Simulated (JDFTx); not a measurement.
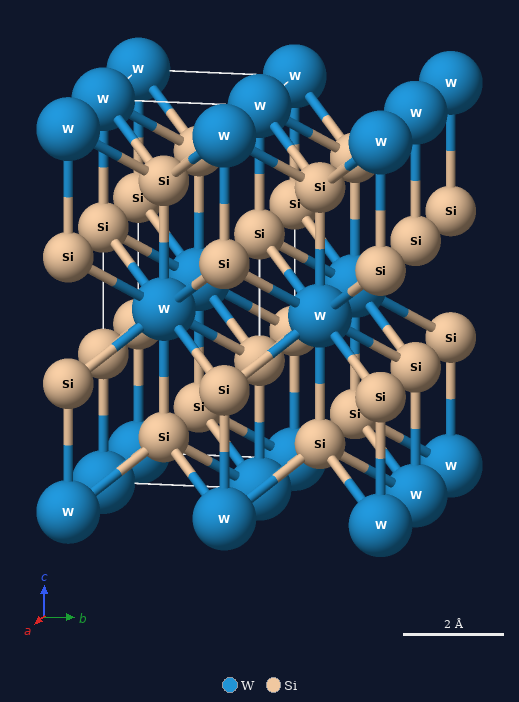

**Figure 1.** The structure as given in the input (ball-and-stick view of the cell 2 times as large as that of the calculation, set on its symmetry axes, repeated 2 × 2 × 1, seen slightly off an axis). An atom can appear more than once, as a periodic image.

**Geometry relaxation, with input and output: WSi2 (part 1 of 2)**

System: WSi2 (I4/mmm, 3 atoms in the cell).
Method: Kohn-Sham DFT of a periodic cell, PBEsol, PseudoDojo-SR-PBEsol-0.4.1-standard, no spin polarisation (JDFTx 1.7.0 (patched build)).

The structure derives from an entry of the Crystallography Open Database.

## Input
```
lattice \
   -3.0366009097     3.0366009097     3.0366009097 \
    3.0366009097    -3.0366009097     3.0366009097 \
    7.3981832916     7.3981832916    -7.3981832916
coords-type Lattice
ion W      0.0000000000     0.0000000000     0.0000000000 1
ion Si     0.6653000000     0.6653000000     0.0000000000 1
ion Si     0.3347000000     0.3347000000     0.0000000000 1

ion-species pseudo/W.upf
ion-species pseudo/Si.upf
elec-cutoff 37 296
elec-ex-corr gga-PBEsol
kpoint-folding 8 8 8
elec-smearing Fermi 0.0018374661
elec-n-bands 17
electronic-SCF nIterations 100 energyDiffThreshold 1e-09
electronic-minimize nIterations 30 energyDiffThreshold 1e-7
forces-output-coords Cartesian
lattice-minimize nIterations 40 energyDiffThreshold 1e-6

dump-name run.$VAR
dump End Ecomponents EigStats BandEigs Kpoints Forces Stress ElecDensity Dtot KEdensity
```

Machine: 1 thread of Intel Xeon (Granite Rapids), 32 GiB of memory available, shared host.

Command:
```bash
jdftx -c 1 -i Si2W.in -o Si2W.out
```

## Log
```
*************** JDFTx 1.7.0 (patched build) ***************

Input parsed successfully to the following command list (including defaults):

basis kpoint-dependent
coords-type Lattice
core-overlap-check vector
coulomb-interaction Periodic
davidson-band-ratio 1.1
dump End Forces ElecDensity KEdensity Dtot BandEigs EigStats Ecomponents Stress Kpoints
dump-name run.$VAR
elec-cutoff 37 296
elec-eigen-algo Davidson
elec-ex-corr gga-PBEsol
elec-n-bands 17 1
elec-smearing Fermi 0.00183747
electronic-minimize  \
	dirUpdateScheme      FletcherReeves \
	linminMethod         DirUpdateRecommended \
	nIterations          30 \
	history              15 \
	knormThreshold       0 \
	maxThreshold         no \
	energyDiffThreshold  1e-07 \
	nEnergyDiff          2 \
	convergeAll          no \
	alphaTstart          1 \
	alphaTmin            1e-10 \
	updateTestStepSize   yes \
	alphaTreduceFactor   0.1 \
	alphaTincreaseFactor 3 \
	nAlphaAdjustMax      3 \
	wolfeEnergy          0.0001 \
	wolfeGradient        0.9 \
	abortOnFailedStep    no \
	fdTest               no
electronic-scf  \
	nIterations	100 \
	energyDiffThreshold	1e-09 \
	residualThreshold	1e-07 \
	mixFraction	0.5 \
	qMetric	0.8 \
	history	10 \
	nEigSteps	2 \
	eigDiffThreshold	1e-08 \
	mixedVariable	Density \
	qKerker	0.8 \
	qKappa	-1 \
	verbose	no \
	mixFractionMag	1.5
exchange-regularization WignerSeitzTruncated
fluid None
fluid-ex-corr lda-TF lda-PZ
fluid-gummel-loop 10 1.000000e-05
fluid-minimize  \
	dirUpdateScheme      PolakRibiere \
	linminMethod         DirUpdateRecommended \
	nIterations          100 \
	history              15 \
	knormThreshold       0 \
	maxThreshold         no \
	energyDiffThreshold  0 \
	nEnergyDiff          2 \
	convergeAll          no \
	alphaTstart          1 \
	alphaTmin            1e-10 \
	updateTestStepSize   yes \
	alphaTreduceFactor   0.1 \
	alphaTincreaseFactor 3 \
	nAlphaAdjustMax      3 \
	wolfeEnergy          0.0001 \
	wolfeGradient        0.9 \
	abortOnFailedStep    no \
	fdTest               no
fluid-solvent H2O 55.338 ScalarEOS \
	epsBulk 78.4 \
	pMol 0.92466 \
	epsInf 1.77 \
	Pvap 1.06736e-10 \
	sigmaBulk 4.62e-05 \
	Rvdw 2.61727 \
	Res 1.42 \
	tauNuc 343133 \
	poleEl 15 7 1
forces-output-coords Cartesian
ion W   0.000000000000000   0.000000000000000   0.000000000000000 1
ion Si   0.665300000000000   0.665300000000000   0.000000000000000 1
ion Si   0.334700000000000   0.334700000000000   0.000000000000000 1
ion-species pseudo/W.upf
ion-species pseudo/Si.upf
ion-width 0
ionic-minimize  \
	dirUpdateScheme      L-BFGS \
	linminMethod         DirUpdateRecommended \
	nIterations          0 \
	history              15 \
	knormThreshold       0.0001 \
	maxThreshold         no \
	energyDiffThreshold  1e-06 \
	nEnergyDiff          2 \
	convergeAll          no \
	alphaTstart          1 \
	alphaTmin            1e-10 \
	updateTestStepSize   yes \
	alphaTreduceFactor   0.1 \
	alphaTincreaseFactor 3 \
	nAlphaAdjustMax      3 \
	wolfeEnergy          0.0001 \
	wolfeGradient        0.9 \
	abortOnFailedStep    no \
	fdTest               no
kpoint   0.000000000000   0.000000000000   0.000000000000  1.00000000000000
kpoint-folding 8 8 8
latt-move-scale 1 1 1
latt-scale 1 1 1
lattice  \
	  -3.036600909700000    3.036600909700000    3.036600909700000  \
	   3.036600909700000   -3.036600909700000    3.036600909700000  \
	   7.398183291600000    7.398183291600000   -7.398183291600000
lattice-minimize  \
	dirUpdateScheme      L-BFGS \
	linminMethod         DirUpdateRecommended \
	nIterations          40 \
	history              15 \
	knormThreshold       0 \
	maxThreshold         no \
	energyDiffThreshold  1e-06 \
	nEnergyDiff          2 \
	convergeAll          no \
	alphaTstart          1 \
	alphaTmin            1e-10 \
	updateTestStepSize   yes \
	alphaTreduceFactor   0.1 \
	alphaTincreaseFactor 3 \
	nAlphaAdjustMax      3 \
	wolfeEnergy          0.0001 \
	wolfeGradient        0.9 \
	abortOnFailedStep    no \
	fdTest               no
lcao-params -1 1e-06 0.00183747
pcm-variant GLSSA13
perturb-minimize  \
	nIterations            0 \
	algorithm              MINRES \
	residualTol            0.0001 \
	residualDiffThreshold  0.0001 \
	CGBypass               no \
	recomputeResidual      no
spintype no-spin
subspace-rotation-factor 1 yes
symmetries automatic
symmetry-threshold 0.0001

---------- Setting up symmetries ----------

Non-trivial transmission matrix:
[   1   0   0  ]
[   0   1   0  ]
[   1   1   1  ]
with reduced lattice vectors:
[      0.000000      6.073202      3.036601  ]
[      6.073202      0.000000      3.036601  ]
[      0.000000      0.000000     -7.398183  ]

Found 16 point-group symmetries of the bravais lattice
Found 16 space-group symmetries with basis
Applied RMS atom displacement 0 bohrs to make symmetries exact.

---------- Initializing the Grid ----------
R =
[      -3.0366       3.0366       3.0366  ]
[       3.0366      -3.0366       3.0366  ]
[      7.39818      7.39818     -7.39818  ]
unit cell volume = 272.873
G =
[ -3.2612e-18    1.03458   0.424644  ]
[    1.03458 -3.2612e-18   0.424644  ]
[    1.03458    1.03458 1.42395e-17  ]
Minimum fftbox size, Smin = [  68  68  68  ]
Chosen fftbox size, S = [  70  70  70  ]

---------- Initializing tighter grid for wavefunction operations ----------
R =
[      -3.0366       3.0366       3.0366  ]
[       3.0366      -3.0366       3.0366  ]
[      7.39818      7.39818     -7.39818  ]
unit cell volume = 272.873
G =
[ -3.2612e-18    1.03458   0.424644  ]
[    1.03458 -3.2612e-18   0.424644  ]
[    1.03458    1.03458 1.42395e-17  ]
Minimum fftbox size, Smin = [  48  48  48  ]
Chosen fftbox size, S = [  48  48  48  ]

---------- Exchange Correlation functional ----------
Initalized PBEsol GGA exchange.
Initalized PBEsol GGA correlation.

---------- Setting up pseudopotentials ----------
Width of ionic core gaussian charges (only for fluid interactions / plotting) set to 0

Reading pseudopotential file 'pseudo/W.upf':
  'W' pseudopotential, 'PBESOL' functional
  Generated using ONCVPSP code by D. R. Hamann
  14 valence electrons, 4 orbitals, 8 projectors, 1001 radial grid points, with lMax = 3
    5S    l: 0   occupation:  2.0   eigenvalue: -2.907164
    5P    l: 1   occupation:  6.0   eigenvalue: -1.588366
    5D    l: 2   occupation:  4.0   eigenvalue: -0.165815
    6S    l: 0   occupation:  2.0   eigenvalue: -0.211168
  Core radius for overlap checks: 2.00 bohrs.

Reading pseudopotential file 'pseudo/Si.upf':
  'Si' pseudopotential, 'PBESOL' functional
  Generated using ONCVPSP code by D. R. Hamann
  4 valence electrons, 2 orbitals, 6 projectors, 1001 radial grid points, with lMax = 2
    3S    l: 0   occupation:  2.0   eigenvalue: -0.395742
    3P    l: 1   occupation:  2.0   eigenvalue: -0.149099
  Core radius for overlap checks: 1.86 bohrs.

Initialized 2 species with 3 total atoms.

Folded 1 k-points by 8x8x8 to 512 k-points.

---------- Setting up k-points, bands, fillings ----------
Reduced to 59 k-points under symmetry.
Computing the number of bands and number of electrons
Calculating initial fillings.
nElectrons:  22.000000   nBands: 17   nStates: 59

----- Setting up reduced wavefunction bases (one per k-point) -----
average nbasis = 2933.037 , ideal nbasis = 2933.304

---------- Setting up ewald sum ----------
Optimum gaussian width for ewald sums = 2.202084 bohr.
Real space sum over 1573 unit cells with max indices [  5  5  6  ]
Reciprocal space sum over 3375 terms with max indices [  7  7  7  ]

---------- Allocating electronic variables ----------
Initializing wave functions:  linear combination of atomic orbitals
W pseudo-atom occupations:   s ( 2 2 )  p ( 6 )  d ( 4 )
Si pseudo-atom occupations:   s ( 2 )  p ( 2 )
	FillingsUpdate:  mu: +0.668644832  nElectrons: 22.000000
LCAOMinimize: Iter:   0  F: -76.9001479988065313  |grad|_K:  1.719e-03  alpha:  1.000e+00
	FillingsUpdate:  mu: +0.644489563  nElectrons: 22.000000
LCAOMinimize: Iter:   1  F: -76.9088029559284081  |grad|_K:  8.568e-05  alpha:  2.801e-01  linmin:  9.423e-02  cgtest: -2.360e-01
	FillingsUpdate:  mu: +0.644337130  nElectrons: 22.000000
[... 5 lines of inner loops ...]
LCAOMinimize: Iter:   4  F: -76.9088583790963298  |grad|_K:  6.030e-07  alpha:  7.867e-01  linmin:  1.061e-04  cgtest: -4.089e-03
	FillingsUpdate:  mu: +0.644685127  nElectrons: 22.000000
LCAOMinimize: Iter:   5  F: -76.9088583822935306  |grad|_K:  5.629e-08  alpha:  8.257e-01  linmin: -2.367e-04  cgtest:  1.733e-03
LCAOMinimize: Converged (|Delta F|<1.000000e-06 for 2 iters).

--------- Lattice Minimization ---------

-------- Electronic minimization -----------
Will mix electronic density at each iteration.
	FillingsUpdate:  mu: +0.644685127  nElectrons: 22.000000
	FillingsUpdate:  mu: +0.619980037  nElectrons: 22.000000
SCF: Cycle:  0   F: -77.056879837441087   dF: -1.480e-01   |Residual|: 1.003e-01   |deigs|: 3.341e-02
	FillingsUpdate:  mu: +0.607531448  nElectrons: 22.000000
SCF: Cycle:  1   F: -77.069973908210557   dF: -1.309e-02   |Residual|: 3.857e-02   |deigs|: 2.088e-02
	FillingsUpdate:  mu: +0.607461616  nElectrons: 22.000000
SCF: Cycle:  2   F: -77.070865936930502   dF: -8.920e-04   |Residual|: 1.690e-02   |deigs|: 1.943e-03
	FillingsUpdate:  mu: +0.606804221  nElectrons: 22.000000
SCF: Cycle:  3   F: -77.070967563269519   dF: -1.016e-04   |Residual|: 2.693e-03   |deigs|: 1.685e-03
	FillingsUpdate:  mu: +0.606771254  nElectrons: 22.000000
SCF: Cycle:  4   F: -77.070972577925758   dF: -5.015e-06   |Residual|: 3.314e-04   |deigs|: 3.937e-04
	FillingsUpdate:  mu: +0.606783262  nElectrons: 22.000000
SCF: Cycle:  5   F: -77.070973453025971   dF: -8.751e-07   |Residual|: 1.168e-04   |deigs|: 4.950e-04
	FillingsUpdate:  mu: +0.606789119  nElectrons: 22.000000
SCF: Cycle:  6   F: -77.070973773181137   dF: -3.202e-07   |Residual|: 3.424e-05   |deigs|: 4.868e-04
	FillingsUpdate:  mu: +0.606787998  nElectrons: 22.000000
SCF: Cycle:  7   F: -77.070973861792098   dF: -8.861e-08   |Residual|: 2.264e-05   |deigs|: 3.914e-04
	FillingsUpdate:  mu: +0.606790575  nElectrons: 22.000000
SCF: Cycle:  8   F: -77.070973899570177   dF: -3.778e-08   |Residual|: 9.304e-06   |deigs|: 2.864e-04
	FillingsUpdate:  mu: +0.606792063  nElectrons: 22.000000
SCF: Cycle:  9   F: -77.070973909394880   dF: -9.825e-09   |Residual|: 8.726e-06   |deigs|: 1.748e-04
	FillingsUpdate:  mu: +0.606790401  nElectrons: 22.000000
SCF: Cycle: 10   F: -77.070973913538211   dF: -4.143e-09   |Residual|: 8.179e-06   |deigs|: 2.413e-04
	FillingsUpdate:  mu: +0.606790226  nElectrons: 22.000000
SCF: Cycle: 11   F: -77.070973914741529   dF: -1.203e-09   |Residual|: 1.166e-05   |deigs|: 6.856e-05
	FillingsUpdate:  mu: +0.606791035  nElectrons: 22.000000
SCF: Cycle: 12   F: -77.070973915497277   dF: -7.557e-10   |Residual|: 5.023e-06   |deigs|: 1.403e-04
	FillingsUpdate:  mu: +0.606791206  nElectrons: 22.000000
SCF: Cycle: 13   F: -77.070973915658428   dF: -1.612e-10   |Residual|: 3.659e-06   |deigs|: 6.836e-05
SCF: Converged (|Delta E|<1.000000e-09 for 2 iters).

Setting wave functions to eigenvectors of Hamiltonian
# Lattice vectors:
R =
[      -3.0366       3.0366       3.0366  ]
[       3.0366      -3.0366       3.0366  ]
[      7.39818      7.39818     -7.39818  ]
unit cell volume = 272.873

# Strain tensor in Cartesian coordinates:
[            0            0            0  ]
[            0            0            0  ]
[            0            0            0  ]

# Stress tensor in Cartesian coordinates [Eh/a0^3]:
[  6.72956e-05            0            0  ]
[            0  6.72956e-05            0  ]
[            0            0  6.55633e-05  ]

# Ionic positions in lattice coordinates:
ion W   0.000000000000000   0.000000000000000   0.000000000000000 1
ion Si   0.665300000000000   0.665300000000000   0.000000000000000 1
ion Si   0.334700000000000   0.334700000000000   0.000000000000000 1

# Forces in Cartesian coordinates:
force W   0.000000000000000  -0.000000000000000  -0.000000000000000 1
force Si  -0.000000000000000  -0.000000000000000  -0.000474814976390 1
force Si   0.000000000000000   0.000000000000000   0.000474814976390 1

# Energy components:
   Eewald =      -62.6385811287967655
       EH =       13.7954096611557624
     Eloc =      -53.3162536956172630
      Enl =       13.7758247641427776
      Exc =      -19.7457215138289470
 Exc_core =        7.2727403781231335
       KE =       23.7856971179915000
-------------------------------------
     Etot =      -77.0708844168297844
       TS =        0.0000894988286446
-------------------------------------
        F =      -77.0709739156584277

LatticeMinimize: Iter:   0  F: -77.070973915658428  |grad|_K:  4.908e-03

#--- Lowdin population analysis ---
# oxidation-state W +0.033
# oxidation-state Si +0.094 +0.094

-------- Electronic minimization -----------
Will mix electronic density at each iteration.
	FillingsUpdate:  mu: +0.606791206  nElectrons: 22.000000
	FillingsUpdate:  mu: +0.607707933  nElectrons: 22.000000
SCF: Cycle:  0   F: -77.070996010166397   dF: -1.616e-06   |Residual|: 1.486e-04   |deigs|: 3.961e-05
	FillingsUpdate:  mu: +0.607693770  nElectrons: 22.000000
SCF: Cycle:  1   F: -77.070996079949666   dF: -6.978e-08   |Residual|: 5.832e-05   |deigs|: 3.757e-05
	FillingsUpdate:  mu: +0.607693766  nElectrons: 22.000000
SCF: Cycle:  2   F: -77.070996090775068   dF: -1.083e-08   |Residual|: 1.949e-05   |deigs|: 1.915e-05
	FillingsUpdate:  mu: +0.607693765  nElectrons: 22.000000
SCF: Cycle:  3   F: -77.070996092854884   dF: -2.080e-09   |Residual|: 4.707e-06   |deigs|: 1.844e-05
	FillingsUpdate:  mu: +0.607693977  nElectrons: 22.000000
SCF: Cycle:  4   F: -77.070996093424171   dF: -5.693e-10   |Residual|: 1.557e-06   |deigs|: 1.731e-05
	FillingsUpdate:  mu: +0.607693870  nElectrons: 22.000000
SCF: Cycle:  5   F: -77.070996093606695   dF: -1.825e-10   |Residual|: 5.000e-07   |deigs|: 2.486e-05
SCF: Converged (|Delta E|<1.000000e-09 for 2 iters).

Setting wave functions to eigenvectors of Hamiltonian
# Lattice vectors:
R =
[     -3.03528      3.03528      3.03528  ]
[      3.03528     -3.03528      3.03528  ]
[      7.39504      7.39504     -7.39504  ]
unit cell volume = 272.519

# Strain tensor in Cartesian coordinates:
[ -0.000436489            0            0  ]
[            0 -0.000436489            0  ]
[            0            0 -0.000425253  ]

# Stress tensor in Cartesian coordinates [Eh/a0^3]:
[  5.74641e-05            0            0  ]
[            0  5.74641e-05            0  ]
[            0            0  5.45002e-05  ]

# Ionic positions in lattice coordinates:
ion W  -0.000000000000000  -0.000000000000000  -0.000000000000000 1
ion Si   0.665267910028876   0.665267910028876  -0.000000000000000 1
ion Si   0.334732089971124   0.334732089971124   0.000000000000000 1

# Forces in Cartesian coordinates:
force W  -0.000000000000000  -0.000000000000000  -0.000000000000000 1
force Si  -0.000000000000000  -0.000000000000000  -0.000309228167916 1
force Si   0.000000000000000   0.000000000000000   0.000309228167916 1

# Energy components:
   Eewald =      -62.6649628472571507
       EH =       13.7877690545058478
     Eloc =      -53.2860803065011268
      Enl =       13.7765684739517926
      Exc =      -19.7477509299649476
 Exc_core =        7.2727404144309471
       KE =       23.7908087410849767
-------------------------------------
     Etot =      -77.0709073997496574
       TS =        0.0000886938570334
```
